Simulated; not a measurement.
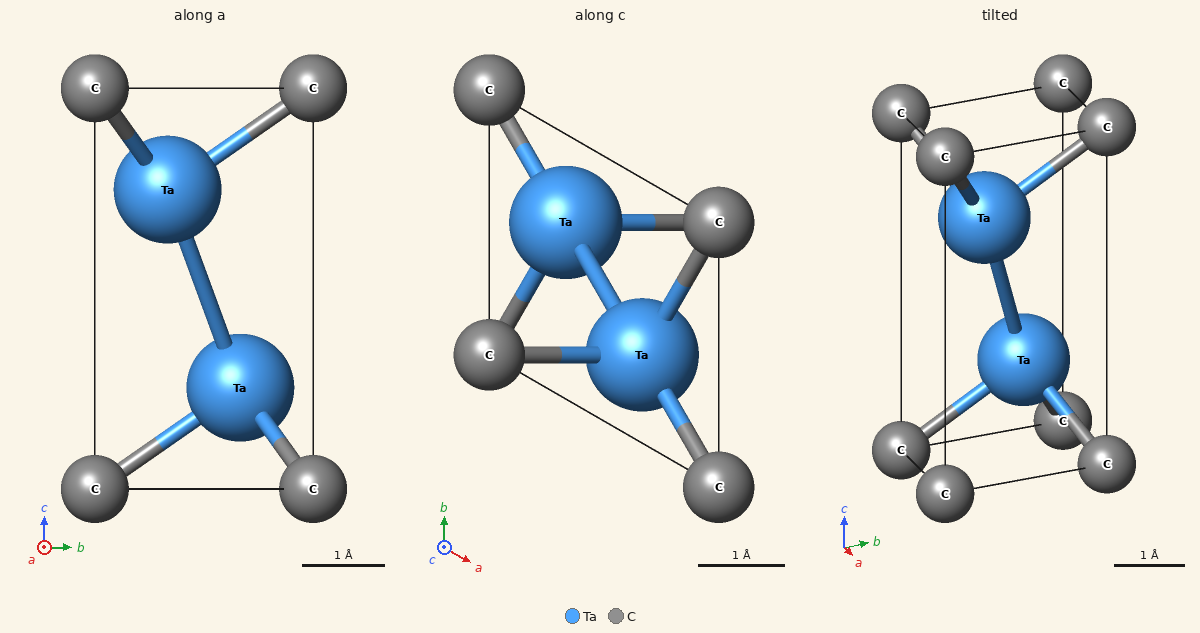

Shown here is a ball-and-stick view of the crystal, taken along the a axis, along the c axis and slightly off an axis. The frame is the conventional unit cell; atoms at its boundary are shown with their periodic copies.

Characterise what is shown.

The solid is Ta₂C. The structure has P-3m1 (No. 164) symmetry and a primitive hexagonal lattice. The cell comprises 1 formula unit: 2 Ta, 1 C. Within bonding distance, the neighbour counts come to Ta 15 and C 6.

The cell started as a measured structure from the Crystallography Open Database. Earlier steps of the study, as a rule a relaxation of our own, may have changed the cell and positions, so they can lie some per cent off the listed ones. A calculation with the program used it as input.

The PBEsol phonon run behind this took 2.2 min (wall time) on 2 threads of AMD EPYC 9R45 (Zen 5), with a peak memory of 2.2 GiB. The host was shared with other jobs. The program was a development build.
